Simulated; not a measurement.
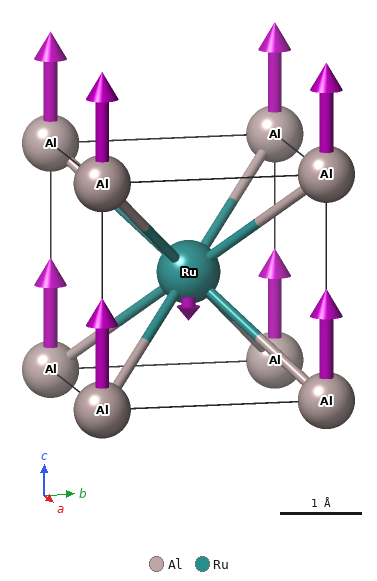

One vibrational mode of solid AlRu relaxed at 35 GPa at the zone centre. The purple arrows give the relative displacements of the atoms. A ball-and-stick model of the cell of the calculation, seen slightly off an axis.

Theory: DFT LDA, scalar-relativistic, plane waves, PAW.

Input file:
```yaml
crystal:
  lattice:
    - [2.8418635369, 0.0, 0.0]
    - [0.0, 2.8418635369, 0.0]
    - [0.0, 0.0, 2.8418635369]
  atoms:
    - { symbol: Al, position: [0.0, 0.0, 0.0] }
    - { symbol: Ru, position: [0.5, 0.5, 0.5] }
basis:
  ecutwfc: 420
kpoints:
  mp_grid: { grid: [14, 14, 14] }
hamiltonian:
  xc: lda
scf:
  occupations: { method: fermi_dirac, width: 0.15 }
output:
  eigenvalues: true
phonons:
  method: dfpt
  eigenvectors: true
```

Command:
```bash
dft run input.yaml --threads 1 --pin off --max-ram 3072MiB --backend cpu --events-out ev --progress --plain --runs-dir out
```

The frequencies depend somewhat on the k-mesh and the smearing.

### What mode is this, and where does it lie in the spectrum?

This is the T₁u mode (triply degenerate; one member of the set is drawn) at 401 cm⁻¹, the only optical level, infrared-active by symmetry. The Al sublattice moves against the Ru sublattice, along c; the kinetic energy is shared as Al 79 %, Ru 21 %. In this calculation the crystal has no gap, so free carriers would screen its infrared response.

Time and hardware: the LDA phonon run behind this took 74 s of wall time on one thread of Intel Xeon at 2.5 GHz (Skylake/Cascade Lake), with a peak memory of 0.57 GiB. The host was shared, so the time is rough. The program was a development build.
